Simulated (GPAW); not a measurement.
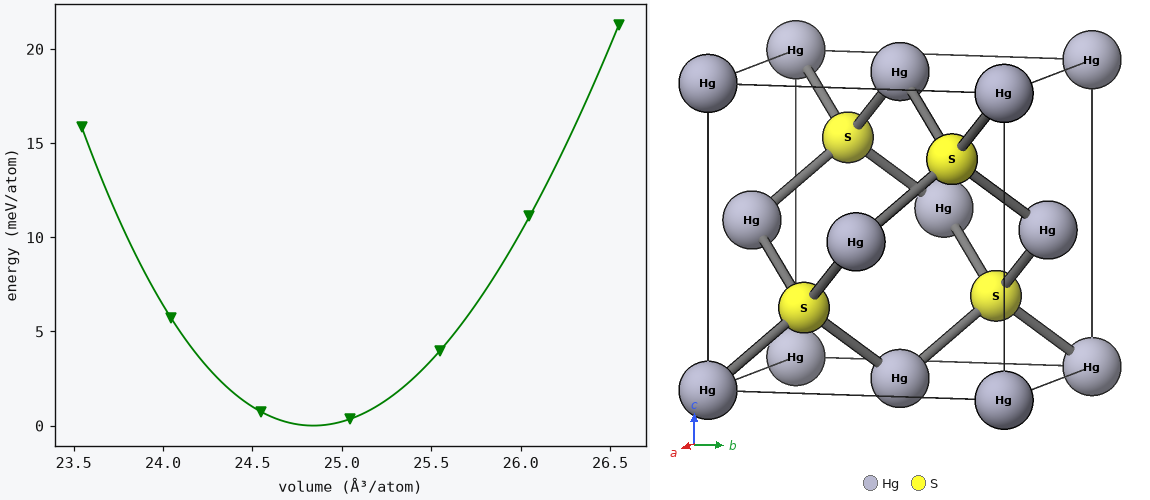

Computed with GPAW 26.7.0: PAW DFT in plane waves, on a grid or in atomic orbitals, no spin polarisation; energies at scaled volumes of the given cell, shape and fractions fixed, counted from the fit's minimum, third-order Birch-Murnaghan fit. Level: BP86 with D3.

- k mesh: 6×6×6
- occupations: Fermi–Dirac
- smearing width: 0.05 eV
- potentials: PAW data sets made by gpaw setup for the functional
- wave cutoff: 600 eV
- program settings: basis pw

Structure:
```cif
data_structure
_symmetry_space_group_name_H-M 'P 1'
_symmetry_Int_Tables_number 1
_cell_length_a 4.1378
_cell_length_b 4.1378
_cell_length_c 4.1378
_cell_angle_alpha 60.000
_cell_angle_beta 60.000
_cell_angle_gamma 60.000
_cell_volume 50.09
loop_
_atom_site_label
_atom_site_type_symbol
_atom_site_fract_x
_atom_site_fract_y
_atom_site_fract_z
_atom_site_occupancy
Hg1 Hg 0.00000 0.00000 0.00000 1
S1 S 0.25000 0.25000 0.25000 1
```

**Figure.** Energy against volume for HgS, space group F-43m (No. 216). The conventional cell is drawn beside the plot.

A third-order Birch–Murnaghan fit gives V0 = 24.84 Å³/atom, B0 = 67 GPa and B′ = 5.5. The energy is 15.88 meV/atom at volume 23.54 Å³/atom and 21.29 meV/atom at 26.55 Å³/atom; the lowest computed point is at volume 25.05 Å³/atom (0.35 meV/atom).

Note: spin-orbit coupling left out, heavy elements.

The BP86+D3 equation of state behind this (2 atoms in its input) needed 31 s (wall time) on one thread of AMD EPYC 9R45 (Zen 5). The host was shared with other jobs.
